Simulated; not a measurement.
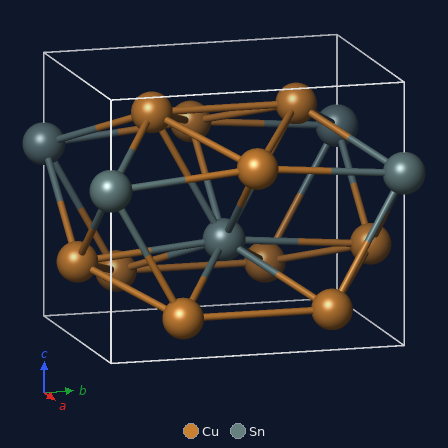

System: Cu₃Sn, space group Pmmn (No. 59). The picture shows the conventional cell.

Structure:
```cif
data_structure
_symmetry_space_group_name_H-M 'P 1'
_symmetry_Int_Tables_number 1
_cell_length_a 4.2374
_cell_length_b 5.4440
_cell_length_c 4.7979
_cell_angle_alpha 90.000
_cell_angle_beta 90.000
_cell_angle_gamma 90.000
_cell_volume 110.68
loop_
_atom_site_label
_atom_site_type_symbol
_atom_site_fract_x
_atom_site_fract_y
_atom_site_fract_z
_atom_site_occupancy
Cu1 Cu 0.50000 0.00000 0.29579 1
Cu2 Cu 0.00000 0.50000 0.70421 1
Cu3 Cu 0.00000 0.24620 0.15379 1
Cu4 Cu 0.00000 0.75380 0.15379 1
Cu5 Cu 0.50000 0.74620 0.84621 1
Cu6 Cu 0.50000 0.25380 0.84621 1
Sn1 Sn 0.00000 0.00000 0.65406 1
Sn2 Sn 0.50000 0.50000 0.34594 1
```

Method: third-order Birch-Murnaghan fit to density functional energies at scaled volumes of the given relaxed cell, shape and atoms relaxed at each volume (as far as symmetry leaves them free); energies count from the fitted minimum; plane waves with PAW datasets, Γ-centred k mesh. Level: PBEsol, no spin polarisation.

wave cutoff 420 eV; k mesh 8×8×8; occupations Gaussian; smearing width 0.1 eV.

Describe the result: the energy above the minimum and pressure against volume. The volume takes the values 12.175, 12.590, 13.005, 13.420, 13.835, 14.250, 14.665, 15.219 Å³/atom.

A third-order Birch–Murnaghan fit gives V0 = 13.84 Å³/atom, B0 = 125 GPa and B′ = 5.4. The energy above the minimum is 102.3 meV/atom at volume 12.175 Å³/atom and 44.1 meV/atom at 15.219 Å³/atom; the lowest computed point is at volume 13.835 Å³/atom (0.0 meV/atom). The pressure falls from 22.68 GPa at volume 12.175 Å³/atom to −9.19 GPa at 15.219 Å³/atom, and changes sign near 13.84 Å³/atom. The solid is metallic at every point.

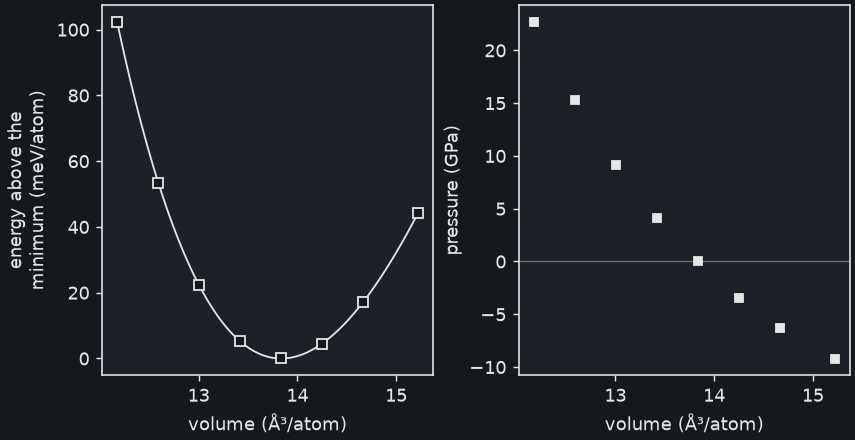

Wall times with 8 atoms in the input, where recorded: PBEsol cell relaxation, 49 s on 4 threads; PBEsol fixed-volume relaxation (7 runs), 71 s to 4.2 min each on 2 threads. They ran on various AMD EPYC and Arm Neoverse processors. Launch command of the longest: `dft run input.yaml --threads 2 --pin off --max-ram 5120MiB --backend cpu --events-out ev --progress --plain --runs-dir out`. This isn't a like-for-like benchmark. The hosts were shared, and the program was a development build.
